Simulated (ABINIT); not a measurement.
**Run report: TaSeS, geometry relaxation (part 1 of 4)**

TaSeS (P3m1, 3 atoms in the cell), computed with Kohn-Sham DFT of a periodic cell, r2SCAN, JTH PAW PBE v2.0, no spin polarisation (ABINIT 10.8.3).

The structure derives from a Materials Project entry.

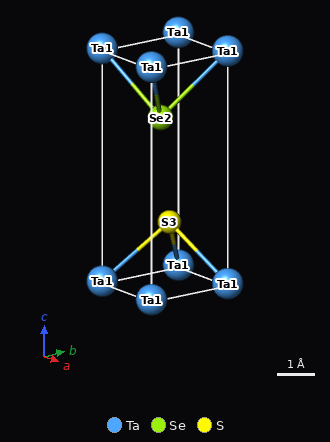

*The structure as given in the input (ball-and-stick view of the cell of the calculation, seen slightly off an axis; atoms are numbered from 1 in the order of the input). An atom can appear more than once, as a periodic image.*

Near neighbours in the periodic cell (some may lie outside the picture): Ta has 3 S at 2.49 Å and 3 Se at 2.62 Å; Se has 3 Ta at 2.62 Å; S has 3 Ta at 2.49 Å.

Results in brief:

- outcome: converged
- space group (tolerance 0.01 Å): P3m1 (156)
- electrons treated: 25
- free energy: −673.2723 eV
- Fermi energy: 2.555 eV
- gap on the k-point mesh: none (metallic)
- pressure: 0.01 GPa
- final volume: 65.48 Å³
- largest force (length of the vector) at the end: 0.025 eV/Å
- final cell: a = 3.469 Å, b = 3.469 Å, c = 6.282 Å, α = 90.00°, β = 90.00°, γ = 120.00°
- hardware: 4 threads of Arm Neoverse V2, 24 GiB of memory available, shared host
- wall time: 2.9 min (CPU time 12 min)
- peak memory: 0.68 GiB

Notes:

Spin–orbit coupling is left out, which matters for Ta. The cell holds an odd number of electrons but the run has no spin polarisation.

Input:
```
# Pseudopotentials
pp_dirpath "./"
pseudos "Ta.GGA_PBE-JTH.xml, Se.GGA_PBE-JTH.xml, S.GGA_PBE-JTH.xml"

# Structure
acell 3*1.0 Angstrom
rprim
     3.4333277683     0.0000000000     0.0000000000
    -1.7166638842     2.9733490669     0.0000000000
     0.0000000000     0.0000000000     6.3999500000
ntypat 3
znucl 73 34 16
natom 3
typat 1 2 3
xcart
     0.0000000000     0.0000000000     0.0678202702
     1.7166638843     0.9911163555     4.7609740046
    -0.0000000002     1.9822327114     1.5711557252 Angstrom
chkprim 0
chksymtnons 0
tolsym 1.0e-6

# Plane-wave basis
ecut 653.073270 eV
pawecutdg 46.0
pawovlp -1

# k points
kptopt 1
ngkpt 6 6 3
nshiftk 1
shiftk 0.0 0.0 0.0

# Exchange and correlation
ixc -497498
usekden 1
pawxcdev 0

# Bands and occupations
nband 17
occopt 3
tsmear 0.00183747

# SCF cycle
nstep 100
tolvrs 1.0e-7

# Output
iomode 3
prtwf 0
prtden 0
prteig 0
prtebands 0
enunit 1

# Relaxation
ionmov 2
ntime 60
tolmxf 0.0005
optcell 2
dilatmx 1.08
ecutsm 0.5
```

Launched with:
```bash
mpirun --bind-to none -np 4 abinit run.abi > log 2>&1
```

Log:
```
.Version 10.8.3 of ABINIT
 Symmetries : space group P3 m 1 (#156); Bravais hP (primitive hexag.)
================================================================================
 Values of the parameters that define the memory need of the present run
     intxc =       0    ionmov =       2      iscf =      17    lmnmax =      18
     lnmax =       6     mgfft =      60  mpssoang =       3    mqgrid =    3988
     natom =       3  nloc_mem =       2    nspden =       1   nspinor =       1
    nsppol =       1      nsym =       6    n1xccc =       1    ntypat =       3
    occopt =       3   xclevel =       2
       mpw =        3131          nfft =       61440          nkpt =          17
Pmy_natom=         1
 PAW method is used; the additional fine FFT grid is defined by:
   mgfftf=        80    nfftf =    162000
================================================================================
================================================================================

--------------------------------------------------------------------------------
------------- Echo of variables that govern the present computation ------------
--------------------------------------------------------------------------------
 -outvars: echo values of preprocessed input variables --------
            acell      1.8897261259E+00  1.8897261259E+00  1.8897261259E+00 Bohr
              amu      1.80947900E+02  7.89600000E+01  3.20660000E+01
          chkprim           0
      chksymtnons           0
          dilatmx      1.08000000E+00
             ecut      2.40000000E+01 Hartree
           ecutsm      5.00000000E-01 Hartree
           enunit           1
           ionmov           2
              ixc     -497498
         kptrlatt        6    0    0      0    6    0      0    0    3
          kptrlen      3.62824582E+01
            natom           3
            nband          17
            ngfft          32      32      60
          ngfftdg          45      45      80
             nkpt          17
            nstep         100
             nsym           6
            ntime          60
           ntypat           3
           occopt           3
          optcell           2
        pawecutdg      4.60000000E+01 Hartree
          pawovlp     -1.0000000000E+00
         pawxcdev           0
           prtden           0
        prtebands           0
           prteig           0
          prtkden           1
            prtwf           0
            rprim      3.4333277683E+00  0.0000000000E+00  0.0000000000E+00
                      -1.7166638842E+00  2.9733490669E+00  0.0000000000E+00
                       0.0000000000E+00  0.0000000000E+00  6.3999500000E+00
          spgroup         156
           tolmxf      5.00000000E-04
           tolsym      1.00000000E-06
           tolvrs      1.00000000E-07
           tsmear      1.83747000E-03 Hartree
            typat      1  2  3
          usekden           1
           useylm           1
           xangst      0.0000000000E+00  0.0000000000E+00  6.7820270200E-02
                       1.7166638841E+00  9.9111635563E-01  4.7609740046E+00
                      -3.3333279846E-11  1.9822327113E+00  1.5711557252E+00
            xcart      0.0000000000E+00  0.0000000000E+00  1.2816173646E-01
                       3.2440245912E+00  1.8729384711E+00  8.9969369613E+00
                      -6.2990769786E-11  3.7458769421E+00  2.9690540218E+00
             xred      0.0000000000E+00  0.0000000000E+00  1.0597000008E-02
                       6.6666666667E-01  3.3333333333E-01  7.4390800000E-01
                       3.3333333333E-01  6.6666666667E-01  2.4549499999E-01
            znucl       73.00000   34.00000   16.00000

================================================================================

 chkinp: Checking input parameters for consistency.

================================================================================
== DATASET  1 ==================================================================

--- !DatasetInfo
iteration_state: {dtset: 1, }
dimensions: {natom: 3, nkpt: 17, mband: 17, nsppol: 1, nspinor: 1, nspden: 1, mpw: 3131, }
cutoff_energies: {ecut:  24.0, pawecutdg:  46.0, }
electrons: {nelect:   2.50000000E+01, charge:   0.00000000E+00, occopt:   3.00000000E+00, tsmear:   1.83747000E-03, }
meta: {optdriver: 0, ionmov: 2, optcell: 2, iscf: 17, paral_kgb: 0, }
...

 Real(R)+Recip(G) space primitive vectors, cartesian coordinates (Bohr,Bohr^-1):
 R(1)=  6.4880492  0.0000000  0.0000000  G(1)=  0.1541295  0.0889867  0.0000000
 R(2)= -3.2440246  5.6188154  0.0000000  G(2)=  0.0000000  0.1779735  0.0000000
 R(3)=  0.0000000  0.0000000 12.0941527  G(3)=  0.0000000  0.0000000  0.0826846
 Unit cell volume ucvol=  4.4089416E+02 bohr^3
 Angles (23,13,12)=  9.00000000E+01  9.00000000E+01  1.20000000E+02 degrees

 Coarse grid specifications (used for wave-functions):

 getcut: wavevector=  0.0000  0.0000  0.0000  ngfft=  32  32  60
         ecut(hartree)=     27.994   => boxcut(ratio)=   2.07082

 Fine grid specifications (used for densities):

 getcut: wavevector=  0.0000  0.0000  0.0000  ngfft=  45  45  80
         ecut(hartree)=     53.654   => boxcut(ratio)=   2.00607

--- Pseudopotential description ------------------------------------------------
- pspini: atom type   1  psp file is ./Ta.GGA_PBE-JTH.xml
 Pseudopotential format is: paw10
 basis_size (lnmax)=  6 (lmn_size= 18), orbitals=   0   0   1   1   2   2
 Spheres core radius: rc_sph= 2.41973345
 Shapefunction is SIN type: shapef(r)=[sin(pi*r/rshp)/(pi*r/rshp)]**2
 Radius for shape functions =  2.11065461
 Compensation charge density is not taken into account in XC energy/potential

- pspini: atom type   2  psp file is ./Se.GGA_PBE-JTH.xml
 Pseudopotential format is: paw10
 basis_size (lnmax)=  4 (lmn_size=  8), orbitals=   0   0   1   1
 Spheres core radius: rc_sph= 2.21132333
 Shapefunction is BESSEL type: shapef(r,l)=aa(1,l)*jl(q(1,l)*r)+aa(2,l)*jl(q(2,l)*r)
 Radius for shape functions =  2.00656599
 Compensation charge density is not taken into account in XC energy/potential

- pspini: atom type   3  psp file is ./S.GGA_PBE-JTH.xml
 Pseudopotential format is: paw10
 basis_size (lnmax)=  4 (lmn_size=  8), orbitals=   0   0   1   1
 Spheres core radius: rc_sph= 1.90380259
 Shapefunction is SIN type: shapef(r)=[sin(pi*r/rshp)/(pi*r/rshp)]**2
 Radius for shape functions =  1.40128485
 Compensation charge density is not taken into account in XC energy/potential

   2.78346493E+03                                ecore*ucvol(ha*bohr**3)
--------------------------------------------------------------------------------

================================================================================

=== [ionmov= 2] Broyden-Fletcher-Goldfarb-Shanno method (forces)
================================================================================

--- Iteration: ( 1/60) Internal Cycle: (1/1)
--------------------------------------------------------------------------------

---SELF-CONSISTENT-FIELD CONVERGENCE--------------------------------------------

--- !BeginCycle
iteration_state: {dtset: 1, itime: 1, icycle: 1, }
solver: {iscf: 17, nstep: 100, nline: 4, wfoptalg: 10, }
tolerances: {tolvrs: 1.00E-07, }
...

     iter   Etot(hartree)      deltaE(h)  residm     nres2
 ETOT  1  -21.932672466082    -2.193E+01 6.496E+00 9.334E+00
 ETOT  2  -24.821243618020    -2.889E+00 6.759E-02 2.402E+01
 ETOT  3  -24.755244578839     6.600E-02 4.231E-02 5.909E+00
 ETOT  4  -24.742628409452     1.262E-02 2.325E-02 9.154E-01
 ETOT  5  -24.741368107225     1.260E-03 6.766E-03 6.357E-02
 ETOT  6  -24.741416969100    -4.886E-05 4.744E-03 7.035E-03
 ETOT  7  -24.741424750970    -7.782E-06 8.406E-03 4.453E-04
 ETOT  8  -24.741425183008    -4.320E-07 3.313E-03 9.089E-05
 ETOT  9  -24.741425113248     6.976E-08 2.404E-03 2.709E-05
 ETOT 10  -24.741425204625    -9.138E-08 6.054E-04 2.120E-06
 ETOT 11  -24.741425210057    -5.433E-09 3.898E-04 2.801E-07
 ETOT 12  -24.741425210905    -8.477E-10 9.505E-05 2.640E-08

 At SCF step   12       nres2   =  2.64E-08 < tolvrs=  1.00E-07 =>converged.

Result for kinetic energy density :

--------------------------------------------------------------------------------
 Total kinetic energy density [Ha/Bohr^3]
)     Maximum=    5.0741E-01  at reduced coord.    0.3333    0.6667    0.2375
)     Minimum=    9.1982E-04  at reduced coord.    0.0000    0.0000    0.4875
   Integrated=    1.3757E+01
--------------------------------------------------------------------------------

 Cartesian components of stress tensor (hartree/bohr^3)
  sigma(1 1)=  1.44554673E-05  sigma(3 2)=  0.00000000E+00
  sigma(2 2)=  1.44554669E-05  sigma(3 1)=  0.00000000E+00
  sigma(3 3)=  1.32415964E-04  sigma(2 1)=  2.41035207E-13

--- !ResultsGS
iteration_state: {dtset: 1, itime: 1, icycle: 1, }
comment   : Summary of ground state results
lattice_vectors:
- [  6.4880492,   0.0000000,   0.0000000, ]
- [ -3.2440246,   5.6188154,   0.0000000, ]
- [  0.0000000,   0.0000000,  12.0941527, ]
lattice_lengths: [   6.48805,    6.48805,   12.09415, ]
lattice_angles: [ 90.000,  90.000, 120.000, ] # degrees, (23, 13, 12)
lattice_volume:   4.4089416E+02
convergence: {deltae: -8.477E-10, res2:  2.640E-08, residm:  9.505E-05, diffor: null, }
etotal    :  -2.47414252E+01
entropy   :   0.00000000E+00
fermie    :   9.31784534E-02
cartesian_stress_tensor: # hartree/bohr^3
- [  1.44554673E-05,   2.41035207E-13,   0.00000000E+00, ]
- [  2.41035207E-13,   1.44554669E-05,   0.00000000E+00, ]
- [  0.00000000E+00,   0.00000000E+00,   1.32415964E-04, ]
pressure_GPa:  -1.5821E+00
xred      :
- [  0.0000E+00,   0.0000E+00,   1.0597E-02, Ta]
- [  6.6667E-01,   3.3333E-01,   7.4391E-01, Se]
- [  3.3333E-01,   6.6667E-01,   2.4549E-01,  S]
cartesian_forces: # hartree/bohr
- [ -1.66006462E-28,   2.87531626E-28,  -3.58675682E-03, ]
- [ -3.32012924E-28,   5.75063253E-28,   1.09345104E-02, ]
- [  4.98019386E-28,  -8.62594879E-28,  -7.34775354E-03, ]
force_length_stats: {min:   3.58675682E-03, max:   1.09345104E-02, mean:   7.28967358E-03, }
...

 Integrated electronic density in atomic spheres:
 ------------------------------------------------
 Atom  Sphere_radius  Integrated_density
    1        2.41973         10.45617515
    2        2.21132          4.01942715
    3        1.90380          3.59995632

---OUTPUT-----------------------------------------------------------------------

 Cartesian coordinates (xcart) [bohr]
  0.00000000000000E+00  0.00000000000000E+00  1.28161736463065E-01
  3.24402459124909E+00  1.87293847105482E+00  8.99693696126042E+00
 -6.29907697863157E-11  3.74587694210964E+00  2.96905402178003E+00
 Reduced coordinates (xred)
  0.00000000000000E+00  0.00000000000000E+00  1.05970000078126E-02
  6.66666666666667E-01  3.33333333333333E-01  7.43908000000000E-01
  3.33333333333333E-01  6.66666666666667E-01  2.45494999992187E-01
 Cartesian forces (fcart) [Ha/bohr]; max,rms= 1.09345E-02 4.55116E-03 (free atoms)
 -1.66006461874043E-28  2.87531626344540E-28 -3.58675681991181E-03
 -3.32012923748085E-28  5.75063252689081E-28  1.09345103641968E-02
  4.98019385622128E-28 -8.62594879033621E-28 -7.34775354428500E-03
 Gradient of E wrt nuclear positions in reduced coordinates (gred)
  1.07705808926175E-27 -2.15411617852351E-27  4.33787847477342E-02
  2.15411617852351E-27 -4.30823235704702E-27 -1.32243638257590E-01
 -3.23117426778526E-27  6.46234853557053E-27  8.88648535098559E-02
 Scale of Primitive Cell (acell) [bohr]
  1.88972612590778E+00  1.88972612590778E+00  1.88972612590778E+00
 Real space primitive translations (rprimd) [bohr]
  6.48804918256117E+00  0.00000000000000E+00  0.00000000000000E+00
 -3.24402459137507E+00  5.61881541316446E+00  0.00000000000000E+00
  0.00000000000000E+00  0.00000000000000E+00  1.20941527195035E+01
 Unitary Cell Volume (ucvol) [Bohr^3]=  4.40894160562992E+02
 Angles (23,13,12)= [degrees]
  9.00000000000000E+01  9.00000000000000E+01  1.20000000000442E+02
 Lengths [Bohr]
  6.48804918256117E+00  6.48804918266351E+00  1.20941527195035E+01
 Stress tensor in cartesian coordinates (strten) [Ha/bohr^3]
  1.44554672636479E-05  2.41035207352614E-13  0.00000000000000E+00
  2.41035207352614E-13  1.44554669390517E-05  0.00000000000000E+00
  0.00000000000000E+00  0.00000000000000E+00  1.32415963867736E-04
 Total energy (etotal) [Ha]= -2.47414252109052E+01

--- Iteration: ( 2/60) Internal Cycle: (1/1)
--------------------------------------------------------------------------------

---SELF-CONSISTENT-FIELD CONVERGENCE--------------------------------------------

--- !BeginCycle
iteration_state: {dtset: 1, itime: 2, icycle: 1, }
solver: {iscf: 17, nstep: 100, nline: 4, wfoptalg: 10, }
tolerances: {tolvrs: 1.00E-07, }
...

     iter   Etot(hartree)      deltaE(h)  residm     nres2
 ETOT  1  -24.743008085970    -2.474E+01 1.112E+00 2.657E-01
 ETOT  2  -24.741879171855     1.129E-03 4.547E-04 6.607E-02
 ETOT  3  -24.741781397958     9.777E-05 1.433E-04 4.053E-03
 ETOT  4  -24.741778415891     2.982E-06 1.558E-05 1.373E-03
 ETOT  5  -24.741778663048    -2.472E-07 2.377E-06 1.293E-04
 ETOT  6  -24.741778984905    -3.219E-07 3.650E-07 3.038E-05
 ETOT  7  -24.741779059143    -7.424E-08 2.770E-07 2.679E-06
 ETOT  8  -24.741779064865    -5.721E-09 4.454E-08 4.706E-07
 ETOT  9  -24.741779066537    -1.673E-09 4.058E-08 4.025E-08

 At SCF step    9       nres2   =  4.02E-08 < tolvrs=  1.00E-07 =>converged.

Result for kinetic energy density :

--------------------------------------------------------------------------------
 Total kinetic energy density [Ha/Bohr^3]
)     Maximum=    5.0741E-01  at reduced coord.    0.3333    0.6667    0.2375
)     Minimum=    9.2733E-04  at reduced coord.    0.0000    0.0000    0.4875
   Integrated=    1.3776E+01
--------------------------------------------------------------------------------

 Cartesian components of stress tensor (hartree/bohr^3)
  sigma(1 1)= -9.99699152E-06  sigma(3 2)=  0.00000000E+00
  sigma(2 2)= -9.99699185E-06  sigma(3 1)=  0.00000000E+00
  sigma(3 3)=  8.65215449E-05  sigma(2 1)=  2.42966832E-13

--- !ResultsGS
iteration_state: {dtset: 1, itime: 2, icycle: 1, }
comment   : Summary of ground state results
lattice_vectors:
- [  6.4852355,   0.0000000,   0.0000000, ]
- [ -3.2426178,   5.6163787,   0.0000000, ]
- [  0.0000000,   0.0000000,  12.0461090, ]
lattice_lengths: [   6.48524,    6.48524,   12.04611, ]
lattice_angles: [ 90.000,  90.000, 120.000, ] # degrees, (23, 13, 12)
lattice_volume:   4.3876192E+02
convergence: {deltae: -1.673E-09, res2:  4.025E-08, residm:  4.058E-08, diffor: null, }
etotal    :  -2.47417791E+01
entropy   :   0.00000000E+00
fermie    :   9.46594844E-02
cartesian_stress_tensor: # hartree/bohr^3
- [ -9.99699152E-06,   2.42966832E-13,   0.00000000E+00, ]
- [  2.42966832E-13,  -9.99699185E-06,   0.00000000E+00, ]
- [  0.00000000E+00,   0.00000000E+00,   8.65215449E-05, ]
pressure_GPa:  -6.5244E-01
xred      :
- [ -8.2591E-41,   5.1173E-29,   1.0300E-02, Ta]
- [  6.6667E-01,   3.3333E-01,   7.4481E-01, Se]
- [  3.3333E-01,   6.6667E-01,   2.4489E-01,  S]
cartesian_forces: # hartree/bohr
- [ -0.00000000E+00,  -0.00000000E+00,  -2.06818054E-03, ]
- [ -0.00000000E+00,  -0.00000000E+00,   7.04353992E-03, ]
- [ -0.00000000E+00,  -0.00000000E+00,  -4.97535938E-03, ]
force_length_stats: {min:   2.06818054E-03, max:   7.04353992E-03, mean:   4.69569328E-03, }
...

 Integrated electronic density in atomic spheres:
 ------------------------------------------------
 Atom  Sphere_radius  Integrated_density
    1        2.41973         10.46638578
    2        2.21132          4.03674091
    3        1.90380          3.61231260
```
